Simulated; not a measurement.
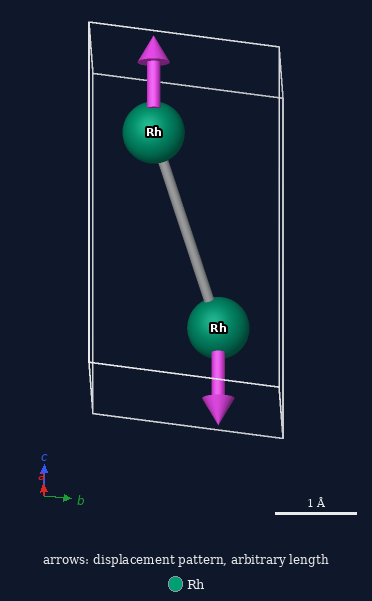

Lattice vibrations of solid Rh relaxed at 8 GPa, at the zone centre. The optical levels lie at 150 (×2), 252 cm⁻¹. One mode is drawn. Displacements are drawn as pink arrows; their common scale and sign are arbitrary. Style: ball-and-stick. Shown: the cell of the calculation, from a free direction.

Theory: DFT PBE, scalar-relativistic, plane waves, PAW. Settings: plane-wave cutoff 420 eV; k-point mesh 18 × 18 × 10; occupations fermi dirac; smearing width 0.15 eV; target pressure 8 GPa; no spin polarisation.

The frequencies depend somewhat on the k-mesh and the smearing.

**To which level does it belong?**

The level at 252 cm⁻¹. This is the B₁g mode, the highest optical level, silent by symmetry (neither infrared- nor Raman-active). All motion is along c; atoms of one kind move against one another, with no net shift of their sublattice.

The PBE phonon run behind this took 39 s of wall time on one thread of AMD EPYC 9R45 (Zen 5), with a peak memory of 1.2 GiB. The host was shared with other jobs. The program was a development build.
